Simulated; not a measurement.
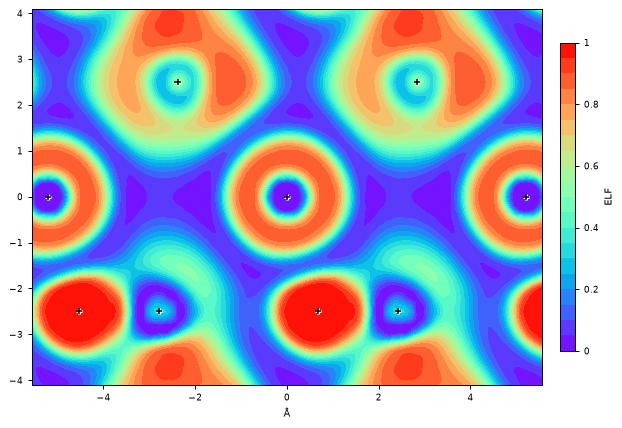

The electron localisation function on a plane through atoms (crosses mark nuclei in the plane).

Level of theory: Kohn-Sham DFT of a periodic cell, PBE, built-in PAW.

Candidates:
A. Be, a = 2.30 Å, b = 2.30 Å, c = 3.61 Å, α = 90.00°, β = 90.00°, γ = 120.00°. Space group P6₃/mmc; computed pressure about −5 GPa in this cell.
B. CsBr, a = 7.39 Å, b = 7.39 Å, c = 7.39 Å, α = 90.00°, β = 90.00°, γ = 90.00°. Space group Fm-3m; a structure from a database of computed crystals, not necessarily the ambient phase.
C. BaAlSiH, a = 4.33 Å, b = 4.33 Å, c = 5.21 Å, α = 90.00°, β = 90.00°, γ = 120.00°. Space group P3m1; a structure from a database of computed crystals, not necessarily the ambient phase.

Q: Which candidate gave the map?

A: Candidate C: BaAlSiH on the (110) plane of the conventional cell, which holds Ba, Si, Al and H. Al–H (1.74 Å): the ELF climbs to about 1 towards the hydrogen. Ba–H (2.59 Å): the ELF climbs to about 1 towards the hydrogen.

Wall times: PBE single point (2 atoms), 0.57 s; PBE cell relaxation (2 runs, 2 to 4 atoms), 2.9 to 19 s each. They ran on 2 threads of Arm Neoverse V1 or Arm Neoverse V2. The times give a sense of scale, and aren't a controlled comparison. The hosts were shared, and the program was a development build.
